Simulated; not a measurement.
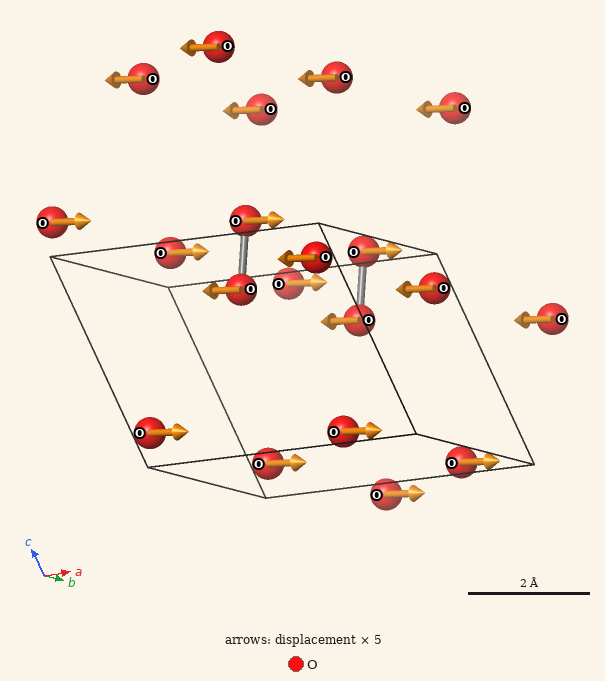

A relaxation of a crystal of O (set up in C2/m) (coarse preliminary run). The starting structure is drawn; orange arrows show the displacements (the part carried along by the change of the cell is left out), 5 times their true length.

The picture is a ball-and-stick view of the conventional cell (2 times the calculation's cell), repeated 1 × 2 × 2 with one cell outlined, seen from a free direction. Lengths and directions refer to the drawn axes.

The calculation used DFT PBE+D3(BJ), scalar-relativistic, plane waves, PAW. (plane-wave cutoff 420 eV; k-point mesh 8 × 8 × 6; occupations gaussian; smearing width 0.1 eV; collinear spin; cell and atoms relaxed; force threshold 0.05 eV/Å; at most 80 steps)

What did the optimiser do to the structure, and how much energy did it gain?

Answer. The largest moves relative to the cell, 0.16 Å, are those of O atoms. The drawn cell changes as follows: a 5.403 → 5.740 Å (+6.2 %), b 3.429 → 3.524 Å (+2.8 %), c 4.232 → 4.261 Å (+0.7 %), β 117.7° → 117.2°; the volume changes by +10.4 %. Near-neighbour distances that change, for instance: O–O 1.150 → 1.218 Å. The space group stays C2/m (No. 12). After 9 accepted moves (12 points after the start) the energy has fallen by 104 meV per atom. The largest force component goes from 6 to 0.011 eV/Å. Pressure: 11.41 GPa at the start and 0.26 GPa at the end. The line search rejected the trial step at point 9 of the run, counted from 0. The SCF was repeated twice at an unchanged geometry on a basis and grid sized afresh for the cell, which shifted the energy by 6.2 meV per atom at most. Cost: 33 s on 1 thread of Intel(R) Xeon(R) 6975P-C (Granite Rapids), with other jobs on the host, peak memory 0.38 GiB.
